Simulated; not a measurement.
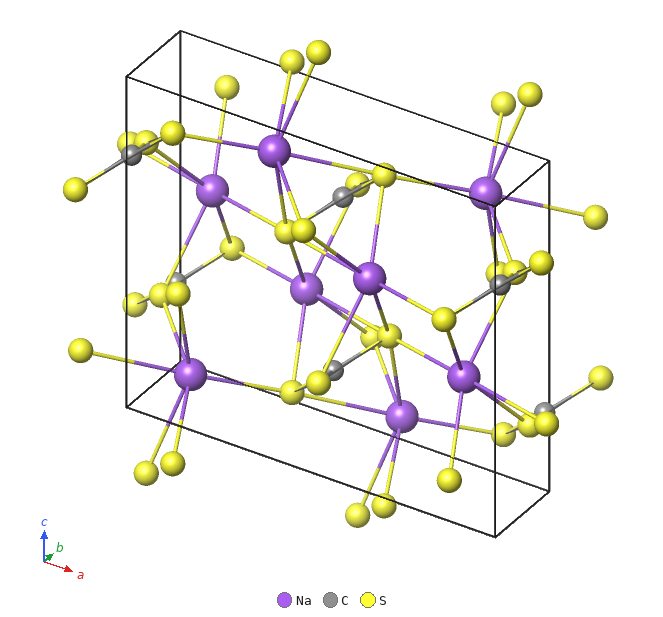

Structure drawing (polyhedral), viewed slightly off an axis. The conventional unit cell is drawn as a box. Some neighbours outside the box are added.

The composition is Na$_{2}$CS$_{3}$.

Q: Give the coordination environment of Na.

A: Each Na has six S.

Q: What extended units do the bonds make?

A: With all bonds counted the structure is a three-dimensional framework. Leaving out the bonds to Na, what remains is separate CS3 groups.

Q: State the type of polyhedra and their mode of sharing.

A: The polyhedra are CS3 triangles; they share no atoms with one another.

Provenance: a structure listed in the Materials Project. A relaxation with DFT, r2SCAN, plane waves, PAW gave the geometry drawn.

Time and hardware: the r2SCAN relaxation behind this (12 atoms in its input) took 51 s of wall time on 8 threads of Arm Neoverse N1, with a peak memory of 1.7 GiB. The host was shared, and the program was a development build.
